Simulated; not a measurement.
```
Ga P
1.0
     3.84172    0.00000    0.00000
    -1.92086    3.32703    0.00000
     0.00000    0.00000    6.33293
Ga P
2 2
Direct
  0.66667 0.33333 0.50005
  0.33333 0.66667 0.00005
  0.66667 0.33333 0.87395
  0.33333 0.66667 0.37395
```

Space group P6_3mc; the calculation finds a residual pressure of about 2 GPa at this fixed cell. This isn't the usual form at ambient conditions. The cell comes from a database of computed structures, not from a measurement.

Computed with an electronic-structure code, DFT PBE, scalar-relativistic, plane waves, PAW.

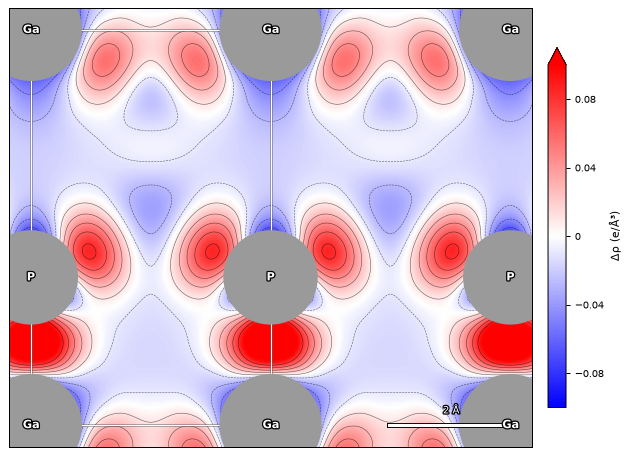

GaP. Deformation density (self-consistent density less superposed neutral spherical atoms): a map on the (010) plane of the conventional cell, with grey discs over the atomic cores. Cores are masked to 0.8 Å (Ga) and 0.8 Å (P).

The plotted fields are those of the smooth pseudo-waves, so they aren't physical inside the PAW spheres.

> Read the map: where is density gained and where lost?

Ga–P (2.36 Å): Δρ is +0.15 e/Å³ at the midpoint, with a peak of 0.17 e/Å³ 1.0 Å from P: covalent bond charge.
Over the whole cell, outside the masked cores, the largest gain, 0.17 e/Å³, lies 1.1 Å from a phosphorus nucleus and 1.3 Å from a gallium one, and the largest loss lies at the edge of the masked core of P.
In all about 0.26 e an atom is rearranged against the free atoms.
Bader charges: Ga +0.85 and P −0.85 e.

The run took 42 s on 2 threads of Intel(R) Xeon(R) Platinum 8259CL CPU @ 2.50GHz (Skylake/Cascade Lake) (shared host), peak memory 0.5 GiB.
